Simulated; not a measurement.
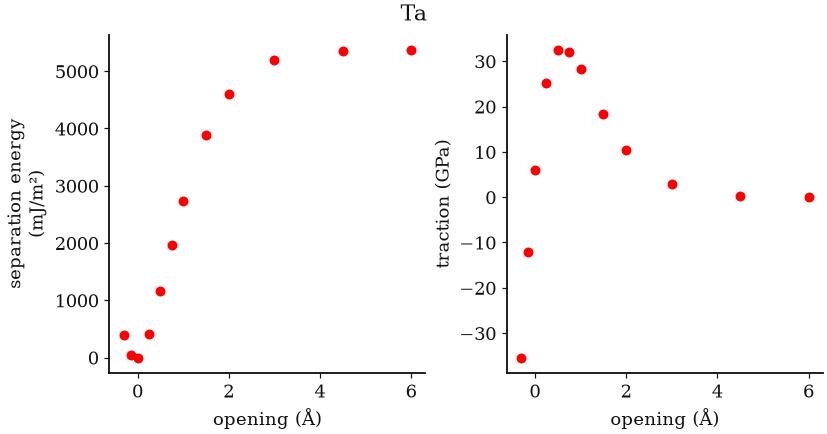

Calculation: rigid opening of a crystal across a plane by lengthening cell vector c along the normal, one cut a cell, unrelaxed, by plane-wave density functional theory with PAW datasets, free energies less that of the undisturbed cell; scalar-relativistic. Level: PBEsol, no spin polarisation.

```json
{"setting": "wave cutoff", "value": "420 eV"}
{"setting": "k mesh", "value": "18×18×4"}
{"setting": "occupations", "value": "Gaussian"}
{"setting": "smearing width", "value": "0.15 eV"}
{"setting": "k shift", "value": "(0, 0, 0) (mesh steps)"}
{"setting": "start", "value": "as given"}
{"setting": "height of the cut", "value": "0 (fraction of cell vector c)"}
```

Starting cell:
```yaml
crystal:
  lattice:
    - [2.11000, -2.11000, 0.00000]
    - [2.11000, 0.00000, -2.11000]
    - [8.44000, 8.44000, 8.44000]
  atoms:
    - { symbol: Ta, position: [0.66667, 0.66667, 0.08332] }
    - { symbol: Ta, position: [0.00000, 0.00000, 0.91665] }
    - { symbol: Ta, position: [0.33333, 0.33333, 0.24998] }
    - { symbol: Ta, position: [0.66667, 0.66667, 0.58332] }
    - { symbol: Ta, position: [0.00000, 0.00000, 0.41665] }
    - { symbol: Ta, position: [0.33333, 0.33333, 0.74998] }
```

Figure. Separation energy and traction against opening for Ta, space group Fm-3m (No. 225).

The energy levels off at about 5370 mJ/m², the work of separating the two rigid halves, or 2680 mJ/m² for each new face on average. The energy rises on both sides of the starting structure, which is therefore the lowest of these points. The separation energy is 389.5 mJ/m² at opening −0.30 Å and 5366.9 mJ/m² at 6.00 Å; the lowest computed point is at opening 0.00 Å (0.0 mJ/m²), and no other minimum shows. The traction goes from −35.38 GPa at opening −0.30 Å to 0.01 GPa at 6.00 Å, not monotonically, with a high of 32.42 GPa at 0.50 Å. The greatest sampled traction is 32.4 GPa.

Keep in mind: reference crystal is not relaxed.

Timing: 12 of the runs behind this (PBEsol single point; inputs of 6 atoms) took 7.6 to 15 s of wall time each (median 9.6 s), on 2 threads of Intel Xeon 6975P-C (Granite Rapids). Launch command: `dft run input.yaml --threads 2 --pin off --max-ram 5120MiB --backend cpu --events-out ev --progress --plain --runs-dir out`. The hosts were shared, and the program was a development build.
